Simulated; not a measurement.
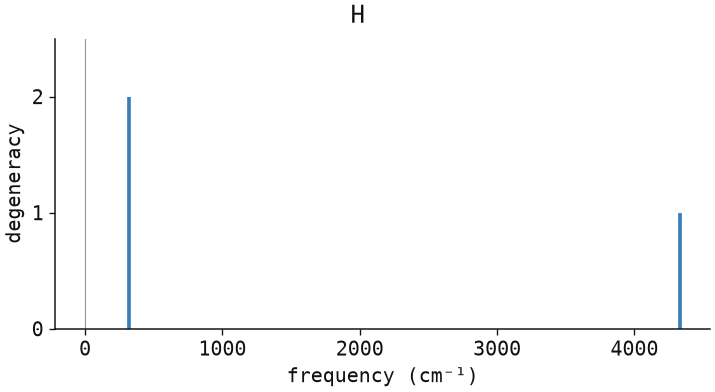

The picture above shows the zone-centre optical phonon frequencies (the three acoustic modes are left out) for H, space group I4/mmm (No. 139).

Starting cell:
```yaml
crystal:
  lattice:
    - [-1.18596, 1.18596, 1.67048]
    - [1.18596, -1.18596, 1.67048]
    - [1.18596, 1.18596, -1.67048]
  atoms:
    - { symbol: H, position: [0.88888, 0.88888, 0.00000] }
    - { symbol: H, position: [0.11112, 0.11112, 0.00000] }
```

Method: harmonic phonon frequencies at the zone centre with atoms at rest in the given cell, without the long-range term of polar modes, the three translations left out, imaginary frequencies are negative; plane waves with PAW datasets, Γ-centred k mesh. Level: PBE, no spin polarisation.

| setting | value |
| --- | --- |
| wave cutoff | 420 eV |
| k mesh | 8×8×8 |
| occupations | fixed |
| pressure | 14 GPa |
| phonon method | linear response |

**What do the frequencies say about stability?**

No frequency is imaginary, so the structure is stable to these displacements (zone-boundary modes weren't tested here).

**Where does the highest mode lie?**

The highest mode lies at 4334.0 cm⁻¹.

**List the optical modes with their degeneracies.**

319.0 (×2), 4334.0 cm⁻¹.

Caveats: coarse k mesh; weakly bound, no dispersion correction.

Time and hardware: the PBE phonon run behind this took 14 s on one thread (processor not recorded). The program was a development build.
